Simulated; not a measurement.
## Single-point calculation of Co3Si (part 1 of 2)

Co3Si (8 atoms in the cell), computed with DFT r2SCAN, scalar-relativistic, plane waves, PAW, spin-polarised.

The structure derives from a Materials Project entry. Figures and captions count atoms from 1; the log counts them from 0 in places.

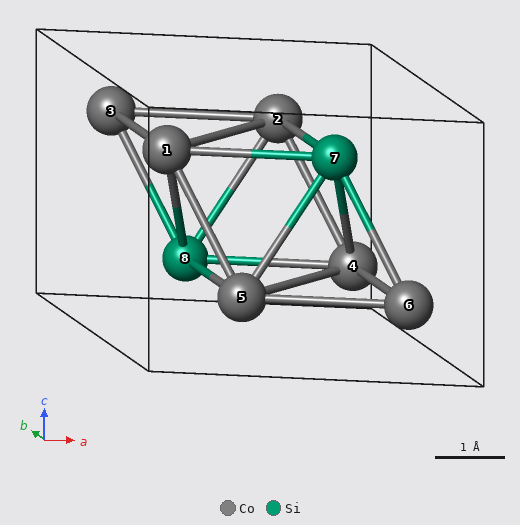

*The input geometry (ball-and-stick view of the cell of the calculation, seen slightly off an axis; atoms are numbered from 1 in the order of the input). An atom can appear more than once, as a periodic image.*

Key numbers

| quantity | value |
| --- | --- |
| outcome | converged |
| space group (tolerance 0.01 Å) | P6₃/mmc (194) |
| electrons treated | 110 |
| free energy | −32068.5582 eV |
| Fermi energy | 18.201 eV |
| gap on the k-point mesh | none (metallic) |
| net moment of the cell | 7.77 μB |
| integrated absolute moment | 9.29 μB |
| pressure | −1.99 GPa |
| largest force (length of the vector) | 0.262 eV/Å |
| hardware | 2 threads of Intel Xeon @ 2.50GHz (Skylake/Cascade Lake), 189 GiB of memory available, shared host |
| wall time | 78 s (CPU time 2.4 min) |
| peak memory | 0.77 GiB |

Notes

The electronic state found may not be the lowest one. Warnings of the run: no lower state was ruled out.

Input
```yaml
crystal:
  lattice:
    - [4.976470242, 0.0, 0.0]
    - [-2.488235121, 4.3097496507, 0.0]
    - [0.0, 0.0, 3.972794]
  atoms:
    - { symbol: Co, position: [0.167472, 0.334944, 0.75], spin: 3.0 }
    - { symbol: Co, position: [0.665056, 0.832528, 0.75], spin: 3.0 }
    - { symbol: Co, position: [0.167472, 0.832528, 0.75], spin: 3.0 }
    - { symbol: Co, position: [0.832528, 0.665056, 0.25], spin: 3.0 }
    - { symbol: Co, position: [0.334944, 0.167472, 0.25], spin: 3.0 }
    - { symbol: Co, position: [0.832528, 0.167472, 0.25], spin: 3.0 }
    - { symbol: Si, position: [0.66666667, 0.33333333, 0.75] }
    - { symbol: Si, position: [0.33333333, 0.66666667, 0.25] }
basis:
  ecutwfc: 500
kpoints:
  mp_grid: { grid: [6, 6, 4] }
hamiltonian:
  xc: r2scan
scf:
  occupations: { method: gaussian, width: 0.1 }
  lower_state_search: "off"
output:
  forces: true
  stress: true
  eigenvalues: true
  populations: true
magnetization:
  spin_polarized: true
```

Launched with:
```bash
dft run input.yaml --threads 2 --pin off --max-ram 5120MiB --backend cpu --events-out ev --progress --plain --runs-dir out
```

Log
```
Engine: dft, x86_64-unknown-linux-gnu
Pseudopotentials: kind: paw
Pseudopotential: Co, paw, valence charge 17, recommended cutoff 500 eV (meta_gga), Co.paw
Pseudopotential: Si, paw, valence charge 4, recommended cutoff 500 eV (meta_gga), Si.paw
Functional definition: r2SCAN
  parameter k0 = 0.174
  parameter k1 = 0.065
  parameter a1 = 4.9479
  exchange = r2scan_x(k0 = k0, k1 = k1, a1 = a1)
  correlation = r2scan_c
Crystal: 8 atoms, lattice volume = 85.206 Å³
Basis set: ecut = 500 eV, 2169 PW (Γ), exchange–correlation on 160×160×120 points (64 copies of the dense FFT grid, shifted against one another)
Bands: 77, of which v1, the nominal top of the filled ones, is band 55 counted from 1 (54 counted from 0)
Symmetry: 24 space group operations
Space group: P63/mmc (ITA 194), of the structure as read, at distance tolerance 4.4e-5 Å
Magnetic group: BNS 194.263 (UNI 1493), of the structure as read, at distance tolerance 4.4e-5 Å
k-points: 21 of 144
Non-local potential: Co, projectors of the file, l = 0: 3, l = 1: 2, l = 2: 3, l = 3: 1
Non-local potential: Si, projectors of the file, l = 0: 2, l = 1: 2, l = 2: 2
PAW form: soft (Blöchl's): semilocal exchange-correlation on the pseudo side does not see the compensation charge
PAW frozen core: Co, regenerated for the run's functional (the file was generated under x = pbe(κ = 0.804, μ = 0.2195149727645171), c = pbe(β = 0.06672455060314922))
PAW frozen core: Si, regenerated for the run's functional (the file was generated under x = pbe(κ = 0.804, μ = 0.2195149727645171), c = pbe(β = 0.06672455060314922))
PAW one-centre angular grid: Co, 590 points (default); XC on 160 Gauss nodes
PAW one-centre angular grid: Si, 302 points (default); XC on 160 Gauss nodes
Initial density: superposition of atomic densities (chi_scale 0.1, normalization cell)
Starting moments: Σ|m| = 18 μB on 6 of 8 sites
Initial wavefunctions: pseudopotential atomic-orbital guess
Functional: x = r2scan, c = r2scan; τ floored in thin density (d = 2e-4 eV/Å³)
iter 1 solved again at ethr=9.22e-4 eV; its pass at ethr=3.10e-3 eV (dr2=1.01e0 eV) is discarded
SCF iter   1: F=-32067.563084 eV  HF=-32065.676498 eV  |F-HF|=1.89e0  |Δ(HF+E_count)|=         —  Δρ=9.83e-2 (↑9.83e-2 ↓8.88e-2)  dr2=1.01e0  dr2_τ=1.66e-1  dr2_m=6.66e0  M=11.115 μB ∫|m|=12.103 μB  β_m=0.78  ethr=9.22e-4  ⟨swp⟩=1.9  Hψ=16334  notcnv=0
Mixer restart at iter 1: flushing history
preconditioner: auto → Kerker (q_TF=auto, 2.847 Å⁻¹)  [metal: Δε(μ)=0.016 eV  Ē_g=10.591 eV  σ=0.100 eV  W_gap=0.09  n_scr=26 (ndim 8)  ℏωp=31.7 eV  f_vac=0.000  D(μ)=7.67/eV (n_scr^D=82)]
spin=Collinear: Kerker preconditioning applied to the charge; magnetization (m = ρ↑ − ρ↓) channel mixes plain (no charge-response kernel on spin).
spin-set hold released at iteration 1 (the charge has settled, or the pull on large starting moments outlasts its swing): the magnetisation degrees of freedom join the quasi-Newton model from the next iteration; the mixer history was flushed
SCF iter   2: F=-32067.905791 eV  HF=-32067.387205 eV  |F-HF|=5.19e-1  |Δ(HF+E_count)|=    1.71e0  Δρ=3.86e-2 (↑3.35e-2 ↓3.86e-2)  dr2=8.32e-1  dr2_τ=2.66e-2  dr2_m=9.03e-1  M=10.065 μB ∫|m|=11.606 μB  β_m=1.20  ethr=9.19e-4  ⟨swp⟩=3.0  Hψ=6064  notcnv=0  κ⁻¹=1.0e0(r=1)
SCF iter   3: F=-32068.176669 eV  HF=-32067.868178 eV  |F-HF|=3.08e-1  |Δ(HF+E_count)|=   4.81e-1  Δρ=1.28e-2 (↑1.13e-2 ↓1.28e-2)  dr2=5.57e-1  dr2_τ=1.20e-3  dr2_m=4.25e-2  M=9.154 μB ∫|m|=11.128 μB  β_m=1.20  ethr=7.56e-4  ⟨swp⟩=2.1  Hψ=4324  notcnv=0  defer=60  κ⁻¹=2.4e-2(r=2)
SCF iter   4: F=-32068.406203 eV  HF=-32068.365824 eV  |F-HF|=4.04e-2  |Δ(HF+E_count)|=   4.98e-1  Δρ=6.17e-3 (↑6.17e-3 ↓5.91e-3)  dr2=1.93e-1  dr2_τ=1.55e-3  dr2_m=2.09e-3  M=8.749 μB ∫|m|=10.555 μB  β_m=1.20  ethr=5.07e-4  ⟨swp⟩=2.4  Hψ=5360  notcnv=0  defer=336  κ⁻¹=1.1e-2(r=3)
SCF iter   5: F=-32068.519008 eV  HF=-32068.509620 eV  |F-HF|=9.39e-3  |Δ(HF+E_count)|=   1.44e-1  Δρ=8.07e-3 (↑6.37e-3 ↓8.07e-3)  dr2=1.71e-2  dr2_τ=5.78e-4  dr2_m=3.40e-2  M=8.152 μB ∫|m|=9.646 μB  β_m=1.20  ethr=1.75e-4  ⟨swp⟩=2.0  Hψ=5971  notcnv=0  defer=427  κ⁻¹=4.2e-3(r=4)
SCF iter   6: F=-32068.531308 eV  HF=-32068.507069 eV  |F-HF|=2.42e-2  |Δ(HF+E_count)|=   2.55e-3  Δρ=5.11e-3 (↑4.62e-3 ↓5.11e-3)  dr2=7.76e-3  dr2_τ=2.86e-4  dr2_m=1.07e-2  M=7.843 μB ∫|m|=9.346 μB  β_m=1.20  ethr=1.56e-5  ⟨swp⟩=2.0  Hψ=4617  notcnv=0  defer=427  κ⁻¹=2.5e-4(r=5)
SCF iter   7: F=-32068.541488 eV  HF=-32068.528581 eV  |F-HF|=1.29e-2  |Δ(HF+E_count)|=   2.15e-2  Δρ=4.61e-3 (↑3.65e-3 ↓4.61e-3)  dr2=4.09e-3  dr2_τ=1.97e-4  dr2_m=9.26e-3  M=7.776 μB ∫|m|=9.313 μB  β_m=1.20  ethr=7.05e-6  ⟨swp⟩=2.0  Hψ=5588  notcnv=0  defer=427  κ⁻¹=1.2e-4(r=6)
SCF iter   8: F=-32068.545166 eV  HF=-32068.538823 eV  |F-HF|=6.34e-3  |Δ(HF+E_count)|=   1.02e-2  Δρ=2.29e-3 (↑1.64e-3 ↓2.29e-3)  dr2=2.76e-3  dr2_τ=5.24e-5  dr2_m=3.80e-4  M=7.853 μB ∫|m|=9.371 μB  β_m=1.20  ethr=3.72e-6  ⟨swp⟩=2.0  Hψ=5296  notcnv=0  defer=424  κ⁻¹=1.0e-4(r=7)
SCF iter   9: F=-32068.550633 eV  HF=-32068.547398 eV  |F-HF|=3.24e-3  |Δ(HF+E_count)|=   8.57e-3  Δρ=3.29e-3 (↑3.29e-3 ↓2.41e-3)  dr2=2.26e-3  dr2_τ=8.09e-5  dr2_m=4.89e-3  M=7.871 μB ∫|m|=9.395 μB  β_m=1.20  ethr=2.51e-6  ⟨swp⟩=2.0  Hψ=5583  notcnv=0  defer=424  κ⁻¹=1.7e-5(r=8)
SCF iter  10: F=-32068.552679 eV  HF=-32068.550488 eV  |F-HF|=2.19e-3  |Δ(HF+E_count)|=   3.09e-3  Δρ=2.03e-3 (↑2.03e-3 ↓1.81e-3)  dr2=1.28e-3  dr2_τ=3.57e-5  dr2_m=1.85e-3  M=7.856 μB ∫|m|=9.383 μB  β_m=1.20  ethr=2.05e-6  ⟨swp⟩=1.9  Hψ=3845  notcnv=0  defer=424  κ⁻¹=7.5e-5(r=8)
SCF iter  11: F=-32068.557266 eV  HF=-32068.555692 eV  |F-HF|=1.57e-3  |Δ(HF+E_count)|=   5.20e-3  Δρ=1.19e-3 (↑1.19e-3 ↓5.69e-4)  dr2=5.57e-4  dr2_τ=1.23e-5  dr2_m=2.81e-4  M=7.790 μB ∫|m|=9.319 μB  β_m=1.20  ethr=1.17e-6  ⟨swp⟩=2.1  Hψ=5326  notcnv=0  defer=424  κ⁻¹=3.4e-5(r=8)
SCF iter  12: F=-32068.557343 eV  HF=-32068.556552 eV  |F-HF|=7.91e-4  |Δ(HF+E_count)|=   8.60e-4  Δρ=7.96e-4 (↑7.96e-4 ↓7.43e-4)  dr2=2.42e-4  dr2_τ=6.68e-6  dr2_m=2.70e-4  M=7.778 μB ∫|m|=9.305 μB  β_m=1.20  ethr=5.06e-7  ⟨swp⟩=2.5  Hψ=5449  notcnv=0  defer=424  κ⁻¹=4.4e-5(r=8)
SCF iter  13: F=-32068.558071 eV  HF=-32068.557998 eV  |F-HF|=7.36e-5  |Δ(HF+E_count)|=   1.45e-3  Δρ=3.84e-4 (↑1.49e-4 ↓3.84e-4)  dr2=4.86e-5  dr2_τ=2.28e-6  dr2_m=2.27e-5  M=7.761 μB ∫|m|=9.277 μB  β_m=1.20  ethr=2.20e-7  ⟨swp⟩=2.1  Hψ=5315  notcnv=0  defer=424  κ⁻¹=6.1e-5(r=8)
SCF iter  14: F=-32068.558171 eV  HF=-32068.558142 eV  |F-HF|=2.87e-5  |Δ(HF+E_count)|=   1.45e-4  Δρ=1.86e-4 (↑1.25e-4 ↓1.86e-4)  dr2=1.41e-5  dr2_τ=9.86e-7  dr2_m=3.79e-6  M=7.756 μB ∫|m|=9.266 μB  β_m=1.20  ethr=4.42e-8  ⟨swp⟩=2.5  Hψ=5278  notcnv=0  defer=424  κ⁻¹=5.1e-5(r=8)
SCF iter  15: F=-32068.558183 eV  HF=-32068.558175 eV  |F-HF|=7.95e-6  |Δ(HF+E_count)|=   3.25e-5  Δρ=6.07e-5 (↑5.08e-5 ↓6.07e-5)  dr2=3.18e-6  dr2_τ=7.73e-8  dr2_m=3.02e-7  M=7.763 μB ∫|m|=9.273 μB  β_m=1.20  ethr=1.28e-8  ⟨swp⟩=2.0  Hψ=4739  notcnv=0  defer=424  κ⁻¹=1.6e-4(r=8)
SCF iter  16: F=-32068.558192 eV  HF=-32068.558188 eV  |F-HF|=3.27e-6  |Δ(HF+E_count)|=   1.35e-5  Δρ=3.78e-5 (↑3.29e-5 ↓3.78e-5)  dr2=5.94e-7  dr2_τ=3.39e-8  dr2_m=5.98e-7  M=7.766 μB ∫|m|=9.275 μB  β_m=1.20  ethr=2.89e-9  ⟨swp⟩=2.1  Hψ=5151  notcnv=0  defer=424  κ⁻¹=3.0e-5(r=8)
SCF iter  17: F=-32068.558193 eV  HF=-32068.558191 eV  |F-HF|=2.45e-6  |Δ(HF+E_count)|=   2.50e-6  Δρ=2.67e-5 (↑1.55e-5 ↓2.67e-5)  dr2=3.88e-7  dr2_τ=1.43e-8  dr2_m=1.80e-7  M=7.768 μB ∫|m|=9.277 μB  β_m=1.20  ethr=5.40e-10  ⟨swp⟩=2.0  Hψ=5156  notcnv=0  defer=424  κ⁻¹=1.1e-5(r=8)
SCF iter  18: F=-32068.558194 eV  HF=-32068.558194 eV  |F-HF|=6.78e-7  |Δ(HF+E_count)|=   3.01e-6  Δρ=2.21e-5 (↑1.60e-5 ↓2.21e-5)  dr2=1.17e-7  dr2_τ=4.54e-9  dr2_m=2.41e-7  M=7.770 μB ∫|m|=9.279 μB  β_m=1.20  ethr=3.53e-10  ⟨swp⟩=2.5  Hψ=5265  notcnv=0  defer=424  κ⁻¹=6.1e-6(r=8)
SCF iter  19: F=-32068.558195 eV  HF=-32068.558195 eV  |F-HF|=2.11e-7  |Δ(HF+E_count)|=   9.38e-7  Δρ=6.38e-6 (↑6.38e-6 ↓6.12e-6)  dr2=1.94e-8  dr2_τ=1.09e-9  dr2_m=1.59e-8  M=7.772 μB ∫|m|=9.281 μB  β_m=1.20  ethr=9.09e-11  ⟨swp⟩=10.1  Hψ=15674  notcnv=0  κ⁻¹=1.2e-5(r=8)
SCF iter  20: F=-32068.558195 eV  HF=-32068.558195 eV  |F-HF|=7.08e-8  |Δ(HF+E_count)|=   2.41e-7  Δρ=4.27e-6 (↑3.50e-6 ↓4.27e-6)  dr2=5.38e-9  dr2_τ=2.11e-10  dr2_m=8.97e-9  M=7.772 μB ∫|m|=9.282 μB  β_m=1.20  ethr=1.76e-11  ⟨swp⟩=3.6  Hψ=8602  notcnv=0  κ⁻¹=7.0e-6(r=8)
SCF iter  21: F=-32068.558195 eV  HF=-32068.558195 eV  |F-HF|=1.52e-8  |Δ(HF+E_count)|=   9.85e-8  Δρ=2.12e-6 (↑1.33e-6 ↓2.12e-6)  dr2=1.56e-9  dr2_τ=4.06e-11  dr2_m=1.64e-9  M=7.773 μB ∫|m|=9.282 μB  ethr=4.89e-12  ⟨swp⟩=3.9  Hψ=9138  notcnv=0
SCF 1 converged in 21 iterations: F = -32068.558195 eV  dr2 = 1.56e-9
  greatest PAW one-centre occupation: 1.004 electrons in one spin orbital (limit 2), on the Co atom at site 5 (counted from 0), in its partial waves of l = 1
```

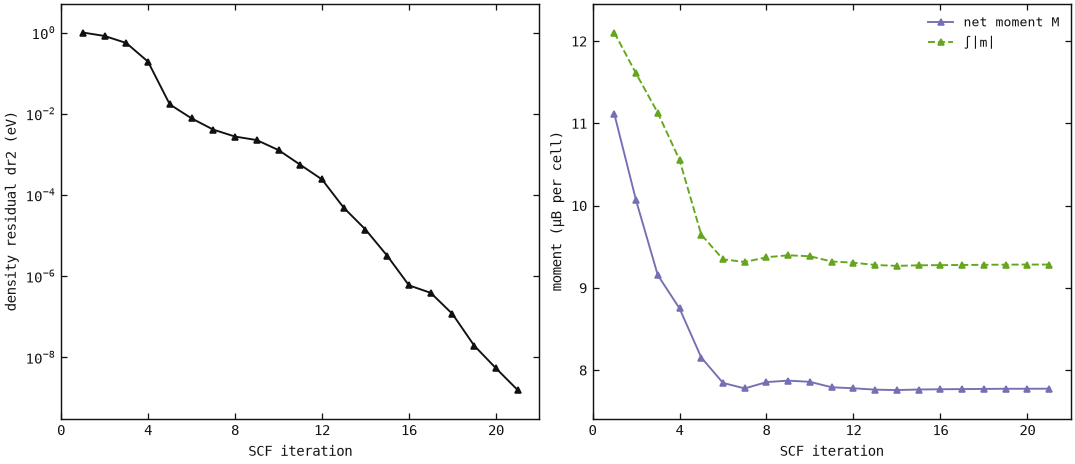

*Convergence of the self-consistent field: density residual dr2 and magnetic moment against the SCF iteration.*

The residual falls at every step. The net moment goes from 11.1 to 7.8 μB per cell.
